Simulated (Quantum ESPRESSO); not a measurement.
# CdSe (Cadmoselite) (P6_3mc) in Quantum ESPRESSO: reference runs

Aim: a first look at CdSe (Cadmoselite) with PBEsol, on the cell as given.

Program: Quantum ESPRESSO 7.5. These are calculated values, not measurements. Logs are shortened: lines on timing, memory, paths and dates and some standing lists are left out, and cuts for length are marked.

**Measured values to compare with.**

From a printed reference work, data compilation, for a bulk crystal of CdSe at 2 K: band gap 1.841 eV.

The results are compared with them further down.

### Step 1. The crystal as given

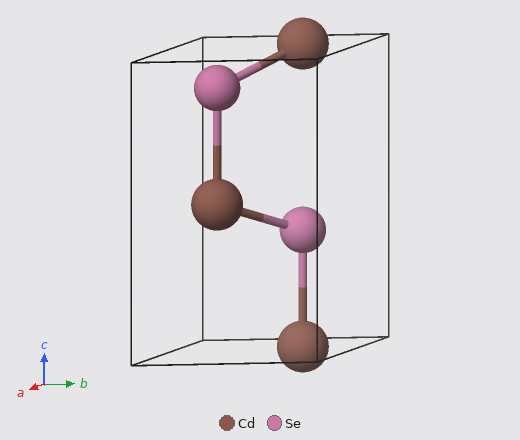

The structure, seen slightly off an axis (cadmium brown, selenium pink).

### Step 2. Single point, PBEsol

pw.in

```
&CONTROL
  calculation = 'scf'
  prefix = 'pwscf'
  outdir = './tmp'
  pseudo_dir = './pseudo'
  tprnfor = .true.
  tstress = .true.
  disk_io = 'low'
/
&SYSTEM
  ibrav = 0
  celldm(1) = 8
  nat = 4
  ntyp = 2
  ecutwfc = 45
  ecutrho = 360
  nbnd = 26
  occupations = 'smearing'
  smearing = 'fd'
  degauss = 0.00367493
/
&ELECTRONS
  conv_thr = 8d-10
  electron_maxstep = 120
  mixing_beta = 0.5
/
ATOMIC_SPECIES
Cd   112.4140 cd_pbesol_v1.uspp.F.UPF
Se    78.9710 se_pbesol_v1.uspp.F.UPF
CELL_PARAMETERS alat
  1.0157277919864   0.0000000000000   0.0000000000000
 -0.5078638959932   0.8796460711964   0.0000000000000
  0.0000000000000   0.0000000000000   1.6582346743591
ATOMIC_POSITIONS crystal
Cd     0.6666666667    0.3333333333    0.5000000000
Cd     0.3333333333    0.6666666667    0.0000000000
Se     0.6666666667    0.3333333333    0.8850000000
Se     0.3333333333    0.6666666667    0.3850000000
K_POINTS automatic
7 7 4 0 0 0
```

pp_density.in

```
&INPUTPP
  prefix = 'pwscf'
  outdir = './tmp'
  filplot = 'density.dat'
  plot_num = 0
/
&PLOT
  nfile = 1
  filepp(1) = 'density.dat'
  iflag = 3
  output_format = 6
  fileout = 'density.cube'
/
```

pp_potential.in

```
&INPUTPP
  prefix = 'pwscf'
  outdir = './tmp'
  filplot = 'potential.dat'
  plot_num = 11
/
&PLOT
  nfile = 1
  filepp(1) = 'potential.dat'
  iflag = 3
  output_format = 6
  fileout = 'potential.cube'
/
```

Potentials or basis: GBRV 1.5 PBEsol.

On the command line:

```bash
OMP_NUM_THREADS=1 mpirun -n 2 pw.x -nk 2 -in pw.in > pw.out
OMP_NUM_THREADS=1 mpirun -n 1 pp.x -in pp_density.in > pp_density.out
OMP_NUM_THREADS=1 mpirun -n 1 pp.x -in pp_potential.in > pp_potential.out
```

pw.out:

```text
This program is part of the open-source Quantum ESPRESSO suite
     for quantum simulation of materials; please cite
[... 13 lines left out ...]
     --------------------
     sticks:   dense  smooth     PW     G-vecs:    dense   smooth      PW
     Sum        1639     823    241                87555    30927    4795

     Using Slab Decomposition

     bravais-lattice index     =            0
     lattice parameter (alat)  =       8.0000  a.u.
     unit-cell volume          =     758.5798 (a.u.)^3
     number of atoms/cell      =            4
     number of atomic types    =            2
     number of electrons       =        36.00
     number of Kohn-Sham states=           26
     kinetic-energy cutoff     =      45.0000  Ry
     charge density cutoff     =     360.0000  Ry
     scf convergence threshold =      8.0E-10
     mixing beta               =       0.5000
     number of iterations used =            8  plain     mixing
     Exchange-correlation= SLA  PW   PSX  PSC
                           (   1   4  10   8   0   0   0)

     celldm(1)=   8.000000  celldm(2)=   0.000000  celldm(3)=   0.000000
     celldm(4)=   0.000000  celldm(5)=   0.000000  celldm(6)=   0.000000

     crystal axes: (cart. coord. in units of alat)
               a(1) = (   1.015728   0.000000   0.000000 )
               a(2) = (  -0.507864   0.879646   0.000000 )
               a(3) = (   0.000000   0.000000   1.658235 )

     reciprocal axes: (cart. coord. in units 2 pi/alat)
               b(1) = (  0.984516  0.568410 -0.000000 )
               b(2) = (  0.000000  1.136821  0.000000 )
               b(3) = (  0.000000 -0.000000  0.603051 )

     PseudoPot. # 1 for Cd read from file:
     cd_pbesol_v1.uspp.F.UPF
     Pseudo is Ultrasoft + core correction, Zval = 12.0
     Generated by new atomic code, or converted to UPF format
     Using radial grid of  889 points,  6 beta functions with:
                l(1) =   0
                l(2) =   0
                l(3) =   1
                l(4) =   1
                l(5) =   2
                l(6) =   2
     Q(r) pseudized with  6 coefficients,  rinner =    1.000   1.000   1.000
                                                       1.000   1.000

     PseudoPot. # 2 for Se read from file:
     se_pbesol_v1.uspp.F.UPF
     Pseudo is Ultrasoft + core correction, Zval =  6.0
     Generated by new atomic code, or converted to UPF format
     Using radial grid of  877 points,  6 beta functions with:
                l(1) =   0
                l(2) =   0
                l(3) =   1
                l(4) =   1
                l(5) =   2
                l(6) =   2
     Q(r) pseudized with  8 coefficients,  rinner =    1.300   1.300   1.300
                                                       1.300   1.300

     atomic species   valence    mass     pseudopotential
     Cd               12.00   112.41400     Cd( 1.00)
     Se                6.00    78.97100     Se( 1.00)

     12 Sym. Ops. (no inversion) found ( 6 have fractional translation)

   Cartesian axes

     site n.     atom                  positions (alat units)
         1        Cd     tau(   1) = (   0.5078639   0.2932154   0.8291173  )
         2        Cd     tau(   2) = (  -0.0000000   0.5864307   0.0000000  )
         3        Se     tau(   3) = (   0.5078639   0.2932154   1.4675377  )
         4        Se     tau(   4) = (  -0.0000000   0.5864307   0.6384203  )

     number of k points=    24  Fermi-Dirac smearing, width (Ry)=  0.0037
                       cart. coord. in units 2pi/alat
        k(    1) = (   0.0000000   0.0000000   0.0000000), wk =   0.0102041
        k(    2) = (   0.0000000   0.0000000   0.1507627), wk =   0.0204082
        k(    3) = (   0.0000000   0.0000000  -0.3015255), wk =   0.0102041
        k(    4) = (   0.0000000   0.1624030   0.0000000), wk =   0.0612245
        k(    5) = (   0.0000000   0.1624030   0.1507627), wk =   0.1224490
        k(    6) = (   0.0000000   0.1624030  -0.3015255), wk =   0.0612245
[... 16 lines left out ...]
        k(   23) = (   0.2812902   0.4872089   0.1507627), wk =   0.1224490
        k(   24) = (   0.2812902   0.4872089  -0.3015255), wk =   0.0612245

     Dense  grid:    87555 G-vectors     FFT dimensions: (  50,  50,  90)

     Smooth grid:    30927 G-vectors     FFT dimensions: (  36,  36,  60)

     Initial potential from superposition of free atoms

     starting charge      34.9998, renormalised to      36.0000

     negative rho (up, down):  4.284E-02 0.000E+00
     Starting wfcs are   26 randomized atomic wfcs

     Self-consistent Calculation

     iteration #  1     ecut=    45.00 Ry     beta= 0.50
     Davidson diagonalization with overlap
     ethr =  1.00E-02,  avg # of iterations =  4.0

     Threshold (ethr) on eigenvalues was too large:
     Diagonalizing with lowered threshold

     Davidson diagonalization with overlap
     ethr =  5.05E-04,  avg # of iterations =  1.9

     negative rho (up, down):  4.169E-02 0.000E+00

     total energy              =    -315.68756168 Ry
     estimated scf accuracy    <       0.17983842 Ry

     iteration #  2     ecut=    45.00 Ry     beta= 0.50
     Davidson diagonalization with overlap
     ethr =  5.00E-04,  avg # of iterations =  2.0

     negative rho (up, down):  4.226E-02 0.000E+00

     total energy              =    -315.73948338 Ry
     estimated scf accuracy    <       0.01519074 Ry

     iteration #  3     ecut=    45.00 Ry     beta= 0.50
     Davidson diagonalization with overlap
     ethr =  4.22E-05,  avg # of iterations =  3.3

     negative rho (up, down):  4.265E-02 0.000E+00

     total energy              =    -315.74115018 Ry
     estimated scf accuracy    <       0.00167280 Ry

     iteration #  4     ecut=    45.00 Ry     beta= 0.50
     Davidson diagonalization with overlap
     ethr =  4.65E-06,  avg # of iterations =  4.2

     negative rho (up, down):  4.270E-02 0.000E+00

     total energy              =    -315.74133151 Ry
     estimated scf accuracy    <       0.00008527 Ry

     iteration #  5     ecut=    45.00 Ry     beta= 0.50
     Davidson diagonalization with overlap
     ethr =  2.37E-07,  avg # of iterations =  5.1

     negative rho (up, down):  4.275E-02 0.000E+00

     total energy              =    -315.74140339 Ry
     estimated scf accuracy    <       0.00000287 Ry

     iteration #  6     ecut=    45.00 Ry     beta= 0.50
     Davidson diagonalization with overlap
     ethr =  7.98E-09,  avg # of iterations =  6.4

     negative rho (up, down):  4.279E-02 0.000E+00

     total energy              =    -315.74140853 Ry
     estimated scf accuracy    <       0.00000042 Ry

     iteration #  7     ecut=    45.00 Ry     beta= 0.50
     Davidson diagonalization with overlap
     ethr =  1.16E-09,  avg # of iterations =  2.9

     negative rho (up, down):  4.279E-02 0.000E+00

     total energy              =    -315.74140863 Ry
     estimated scf accuracy    <          4.7E-09 Ry

     iteration #  8     ecut=    45.00 Ry     beta= 0.50
     Davidson diagonalization with overlap
     ethr =  1.32E-11,  avg # of iterations = 10.4

     negative rho (up, down):  4.279E-02 0.000E+00

     End of self-consistent calculation

          k = 0.0000 0.0000 0.0000 (  3863 PWs)   bands (ev):

    -7.4576  -7.0785  -2.7124  -2.7124  -2.6564  -2.6564  -2.6485  -2.3472
    -2.3472  -2.2808  -2.2808  -2.0030   0.8727   4.4561   4.4561   5.1771
     5.1935   5.1935   5.7426   7.1815  10.9755  10.9755  11.2273  12.1033
    12.1033  12.7561

          k = 0.0000 0.0000 0.1508 (  3862 PWs)   bands (ev):

    -7.4021  -7.1336  -2.7063  -2.7063  -2.6667  -2.6667  -2.6085  -2.3357
    -2.3357  -2.2887  -2.2887  -2.1878   1.3897   3.9710   4.5565   4.5565
     5.0771   5.0771   6.8097   7.2858  10.7686  11.0606  11.0606  11.8264
    11.8264  12.0295

          k = 0.0000 0.0000-0.3015 (  3868 PWs)   bands (ev):

    -7.2677  -7.2677  -2.6886  -2.6886  -2.6886  -2.6886  -2.4598  -2.4598
    -2.3104  -2.3104  -2.3104  -2.3104   2.5672   2.5672   4.8089   4.8089
     4.8089   4.8089   7.4059   7.4059  10.8885  10.8885  11.3598  11.3598
    11.3598  11.3598

          k = 0.0000 0.1624 0.0000 (  3893 PWs)   bands (ev):

    -7.3926  -7.0469  -2.6858  -2.6762  -2.6277  -2.6227  -2.6141  -2.3590
    -2.3485  -2.3027  -2.2769  -1.9687   0.9975   3.5681   3.9522   4.1938
     5.0255   5.0401   6.8998   8.0151  10.4342  11.3104  11.3652  11.8622
    12.3977  12.5904

          k = 0.0000 0.1624 0.1508 (  3876 PWs)   bands (ev):

    -7.3414  -7.0964  -2.6783  -2.6711  -2.6353  -2.6337  -2.5801  -2.3439
    -2.3368  -2.3240  -2.2862  -2.1272   1.4551   3.4240   3.7660   4.3049
     4.7477   4.8911   7.4501   8.1041  10.3622  10.8806  11.3091  11.4289
    12.2982  12.3558

          k = 0.0000 0.1624-0.3015 (  3868 PWs)   bands (ev):

    -7.2180  -7.2180  -2.6577  -2.6577  -2.6554  -2.6554  -2.4541  -2.4541
    -2.3103  -2.3103  -2.2894  -2.2894   2.4460   2.4460   4.1885   4.1885
     4.5865   4.5865   8.1283   8.1283  10.2460  10.2460  11.5967  11.5967
    11.7892  11.7892

          k = 0.0000 0.3248 0.0000 (  3879 PWs)   bands (ev):

    -7.2370  -6.9827  -2.6326  -2.6196  -2.5463  -2.5222  -2.4946  -2.3828
    -2.3387  -2.3244  -2.2680  -1.8965   1.1936   2.3542   2.7097   3.6905
     4.5967   4.6566   7.8956   8.5388  10.2706  10.9092  11.7505  12.2957
    12.7407  13.1187
[... 87 lines left out ...]
    -7.0271  -6.9581  -2.5895  -2.5643  -2.4929  -2.4834  -2.3859  -2.3571
    -2.3171  -2.2862  -2.0049  -1.9177   0.8877   1.2074   2.7884   3.3582
     3.6845   4.0820   8.4174   9.1341  10.3114  10.3844  11.2446  12.8610
    13.1500  14.0914

          k = 0.1406 0.5684-0.3015 (  3860 PWs)   bands (ev):

    -6.9891  -6.9891  -2.5486  -2.5486  -2.5335  -2.5335  -2.3666  -2.3666
    -2.3042  -2.3042  -1.9625  -1.9625   0.9285   0.9285   3.2351   3.2351
     4.0241   4.0241   8.4860   8.4860  10.2110  10.2110  11.9368  11.9368
    13.4719  13.4720

          k = 0.2813 0.4872 0.0000 (  3865 PWs)   bands (ev):

    -7.0201  -6.9519  -2.6209  -2.5152  -2.4681  -2.4680  -2.3656  -2.3583
    -2.3422  -2.2972  -2.0086  -1.8476   1.1526   1.4266   2.2354   3.0087
     3.4998   3.7081   9.5479   9.5538  10.0200  11.4825  11.8527  12.2730
    12.5925  13.7974

          k = 0.2813 0.4872 0.1508 (  3864 PWs)   bands (ev):

    -7.0065  -6.9581  -2.5956  -2.5263  -2.4919  -2.4845  -2.3687  -2.3624
    -2.3290  -2.3118  -1.9831  -1.8695   1.0410   1.2453   2.3842   3.2587
     3.4588   3.9938   9.0831   9.5331  10.1342  11.1428  11.2754  11.9864
    13.1724  13.6685

          k = 0.2813 0.4872-0.3015 (  3844 PWs)   bands (ev):

    -6.9786  -6.9786  -2.5402  -2.5402  -2.5209  -2.5209  -2.3695  -2.3695
    -2.3218  -2.3218  -1.9247  -1.9247   1.0239   1.0239   2.7927   2.7927
     4.0782   4.0782   8.8541   8.8541  10.8475  10.8475  11.3802  11.3802
    13.1613  13.1614

     the Fermi energy is     5.5005 ev

!    total energy              =    -315.74140866 Ry
     estimated scf accuracy    <          3.4E-10 Ry
     smearing contrib. (-TS)   =      -0.00000404 Ry
     internal energy E=F+TS    =    -315.74140461 Ry

     The total energy is F=E-TS. E is the sum of the following terms:
     one-electron contribution =     -83.01633076 Ry
     hartree contribution      =      67.70837405 Ry
     xc contribution           =    -136.93958285 Ry
     ewald contribution        =    -163.49386505 Ry

     convergence has been achieved in   8 iterations

     negative rho (up, down):  4.279E-02 0.000E+00

     Forces acting on atoms (cartesian axes, Ry/au):

     atom    1 type  1   force =    -0.00000000   -0.00000000    0.01050701
     atom    2 type  1   force =     0.00000000    0.00000000    0.01050701
     atom    3 type  2   force =     0.00000000    0.00000000   -0.01050701
     atom    4 type  2   force =    -0.00000000   -0.00000000   -0.01050701

     Total force =     0.021014     Total SCF correction =     0.000040

     Computing stress (Cartesian axis) and pressure

     negative rho (up, down):  4.279E-02 0.000E+00
          total   stress  (Ry/bohr**3)                   (kbar)     P=        3.81
   0.00006838   0.00000000  -0.00000000           10.06        0.00       -0.00
   0.00000000   0.00006838  -0.00000000            0.00       10.06       -0.00
   0.00000000   0.00000000  -0.00005908            0.00        0.00       -8.69

=------------------------------------------------------------------------------=
   JOB DONE.
=------------------------------------------------------------------------------=
```

It took 38 s on 2 MPI ranks of Arm Neoverse V1, shared host; peak memory 0.48 GiB.

Results:

```yaml
Free_energy: -4295.8807 eV
Pressure: 0.4 GPa
Largest_force: 0.270 eV/Å
Band_gap_on_the_k_mesh: 0.55 eV, direct
```

Forces on the atoms (eV/Å):
```
Cd   0.000  0.000  0.270
Cd   0.000  0.000  0.270
Se   0.000  0.000 -0.270
Se   0.000  0.000 -0.270
```

Stress tensor (GPa, compression positive):
```
 1.01  0.00  0.00
 0.00  1.01  0.00
 0.00  0.00 -0.87
```

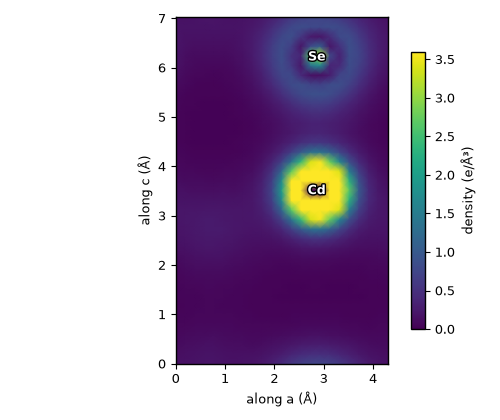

Electron density as the program wrote it (valence pseudo-density) in the ac plane at y = 0.333 (fractional), which holds Cd and Se.

### Step 3. Comparison with measurements

Step 2. Against the measured gap of CdSe, 1.841 eV (2 K; a printed reference work, data compilation), the calculated 0.55 eV is off by -1.29 eV. So large a miss can be the level of theory's own, or it may mean another phase, state or a wrong row. Spin-orbit coupling on Cd, Se is left out. The value is that of PBEsol, without temperature or zero-point motion. Semilocal functionals fall short of measured gaps as a rule.
